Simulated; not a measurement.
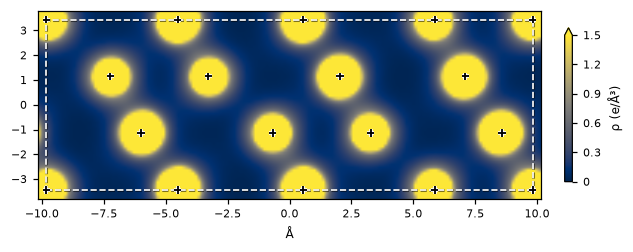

The valence electron density on a plane through atoms (crosses mark nuclei in the plane).

Computed with DFT PBE+D3(BJ), scalar-relativistic, plane waves, PAW.

Candidates:
A. P (slab), a = 3.30 Å, b = 4.44 Å, c = 30.34 Å, α = 90.00°, β = 90.00°, γ = 90.00°. 
B. GeS, a = 10.66 Å, b = 3.68 Å, c = 4.36 Å, α = 90.00°, β = 90.00°, γ = 90.00°. Space group Pnma.
C. TePt, a = 3.97 Å, b = 3.97 Å, c = 19.64 Å, α = 90.00°, β = 90.00°, γ = 120.00°. Space group R-3m.

Question: Which system is this?

Answer: Candidate C: TePt on the (110) plane of the conventional cell, which holds Te and Pt. Te–Pt (2.61 Å): ρ at the midpoint is about 0.54 e/Å³.

Timing: 3 timed runs behind this (PBE+D3(BJ) cell relaxation) took 97 s to 3.9 min of wall time each, on 1 to 2 threads of various AMD EPYC and Intel Xeon processors. Shared hosts; development build.
